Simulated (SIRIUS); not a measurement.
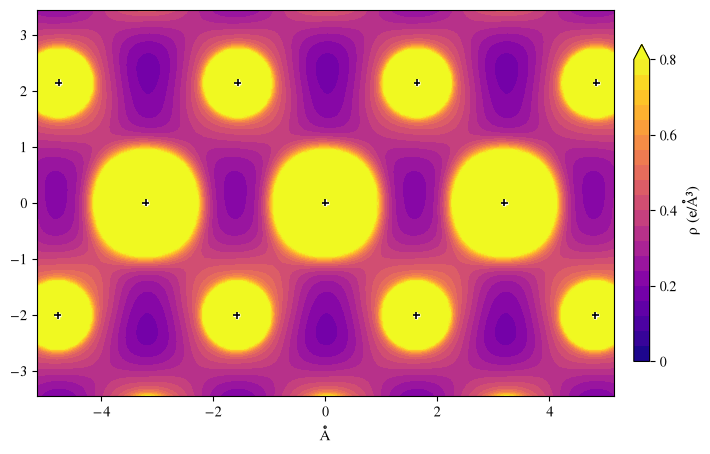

The total electron density on a plane through atoms (crosses mark nuclei in the plane).

The calculation used Kohn-Sham DFT of a periodic cell, PBE, all-electron FP-LAPW in SIRIUS.

Candidates:
A. NaCl, a = 5.59 Å, b = 5.59 Å, c = 5.59 Å, α = 90.00°, β = 90.00°, γ = 90.00°. Space group Fm-3m; a cell that goes back to a database of computed crystals (as listed there, or changed since), not necessarily the ambient phase.
B. Si2Mo, a = 3.20 Å, b = 3.20 Å, c = 4.54 Å, α = 110.66°, β = 110.66°, γ = 90.00°. Space group P1; not relaxed (largest force 0.9 eV/Å).
C. Cu3Pd, a = 3.69 Å, b = 3.69 Å, c = 3.69 Å, α = 90.00°, β = 90.00°, γ = 90.00°. Space group Pm-3m.

> Which system is this?

Candidate B: Si2Mo on the (011) plane of the conventional cell, which holds Mo and Si. Si–Mo (2.58 Å): ρ is about 0.42 e/Å³ halfway.

Wall-clock times: PBE band structure (2 atoms), 38 s; PBE single point (2 runs, 3 to 4 atoms), 4.7 to 18 min each. They ran on one thread of various Arm Neoverse and Intel Xeon processors. Each time covers all that its run computed. The hosts were shared with other jobs.
